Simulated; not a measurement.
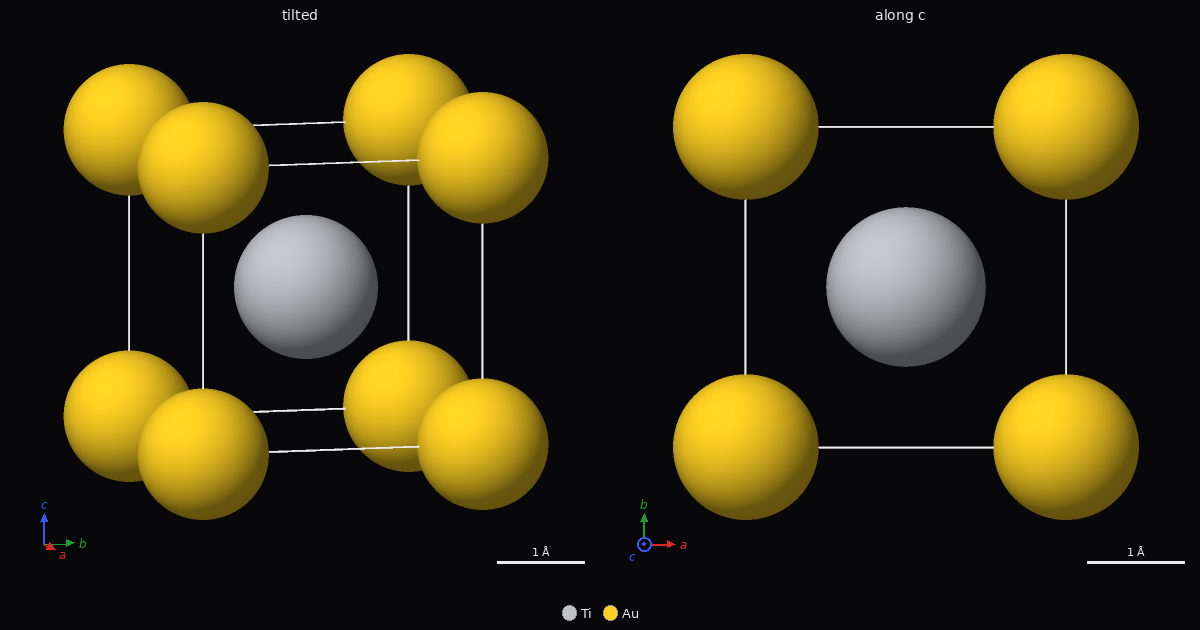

Crystal structure, spheres-only style, seen slightly off an axis and along the c axis. The parallelepiped is the conventional unit cell.

Question: Count the atoms and give the formula.

Answer: TiAu. The cell holds 1 Ti, 1 Au, counting shared atoms by their share.

Question: Identify the Bravais lattice.

Answer: Primitive cubic.

Question: What space-group symmetry does the structure have?

Answer: Pm-3m (No. 221), with Ti on 1b and Au on 1a.

Question: Name the structure type.

Answer: Caesium chloride (CsCl, B2) type.

Provenance: a structure listed in the Materials Project. The cell was then strained or its atoms displaced on purpose. A calculation with the program used it as input.

At this level of theory the cell isn't at rest (stretched, at -12 GPa), so its distances can differ from those at equilibrium, the more so the softer the solid.

Timing: the run behind this (2 atoms in its input) took 9.3 s (wall time) on one thread of Arm Neoverse V1, with a peak memory of 0.44 GiB. The host was shared, and the program was a development build.
